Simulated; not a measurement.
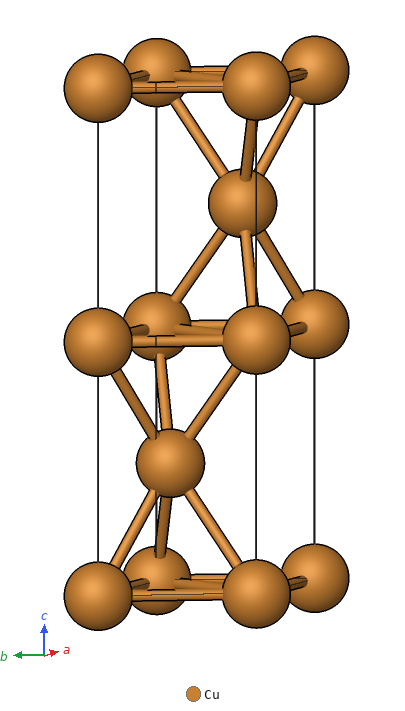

Figure: ball-and-stick view from a general direction. The parallelepiped is the unit cell.

Cu, a = 2.53 Å, b = 2.58 Å, c = 8.26 Å, α = 90.00°, β = 90.00°, γ = 119.39°.

Calculation details: DFT r2SCAN, scalar-relativistic, plane waves, PAW; a plane-wave cutoff of 500 eV, k-points on a 24×24×6 grid, Gaussian smearing of 0.15 eV, no spin polarisation.

### Is the electronic structure metallic or gapped?

No gap: in this calculation bands cross the Fermi level.

### What is the computed pressure?

The computed pressure is -3.7 GPa (stretched: it would shrink). The stress isn't hydrostatic: its largest component is 6.2 GPa in size.

The cell started as a structure listed in the Materials Project. The cell was then strained or its atoms displaced on purpose. An electronic-structure calculation with the program was run on it.

Cost: the r2SCAN single point behind this (4 atoms in its input) took 60 s on one thread of AMD EPYC 9R45 (Zen 5), with a peak memory of 1.4 GiB. The host was shared, so the time is rough. The program was a development build.
